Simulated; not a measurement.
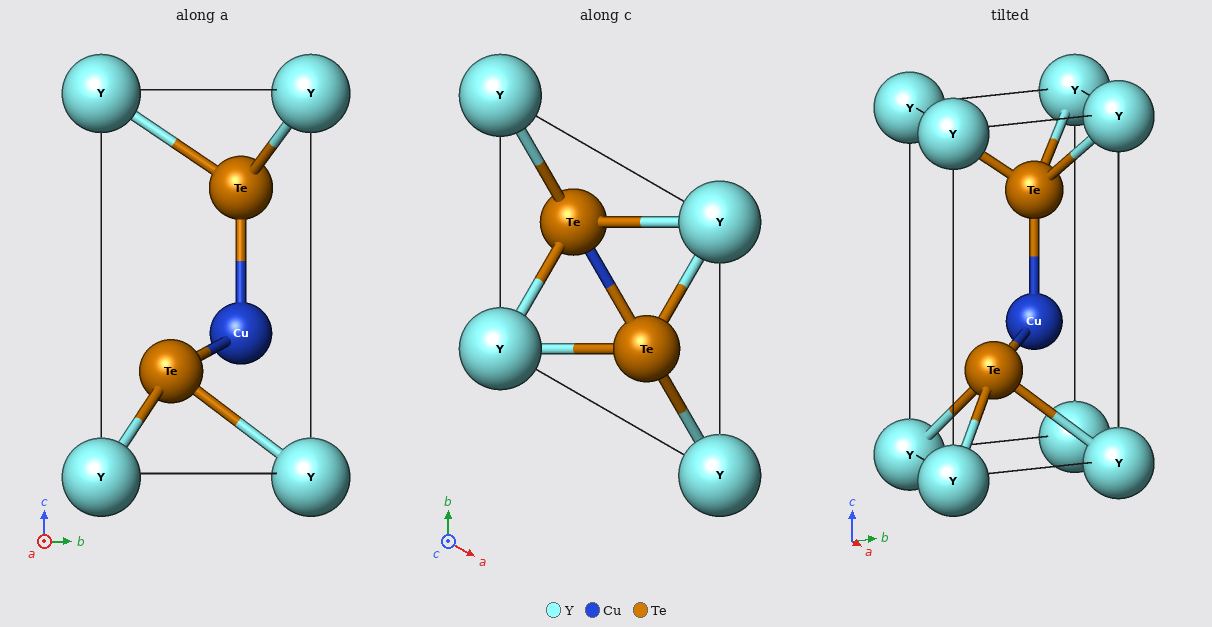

The image is a ball-and-stick drawing of a crystal, viewed along the a axis, along the c axis and slightly off an axis. The lines enclose the conventional unit cell; boundary atoms appear with their images. Cell: a = 4.348 Å, b = 4.348 Å, c = 6.895 Å, α = 90.00°, β = 90.00°, γ = 120.00°.

Give a description of the structure.

- Formula: YCuTe$_{2}$.
- It belongs to space group P3m1 (No. 156) and has a primitive hexagonal lattice.
- Counting shared atoms by their share gives 1 Y, 1 Cu, 2 Te, or 4 atoms.
- About every Y there are six Te in an octahedral arrangement at about 3.0 to 3.2 Å. Cu is linked to four Te in a distorted tetrahedral arrangement at about 2.6 Å. Te takes two kinds of site: 1b with three Y and one Cu (about 3.0 Å to Y, 2.6 Å to Cu); 1c with three Y and three Cu (about 3.2 Å to Y, 2.6 Å to Cu).
- The bonds build a three-dimensional framework.

The model was built from a structure listed in the Materials Project. Earlier steps of the study may have refined or changed the cell and positions. An electronic-structure calculation with the program was run on it.

Cost: the HSE06 single point behind this (4 atoms in its input) took 4.7 min of wall time on 2 threads of Arm Neoverse V2, with a peak memory of 1.9 GiB. The command was `dft run input.yaml --threads 2 --pin off --max-ram 2211MiB --backend cpu --events-out ev --progress --plain --runs-dir out`. The host was shared with other jobs. The program was a development build.
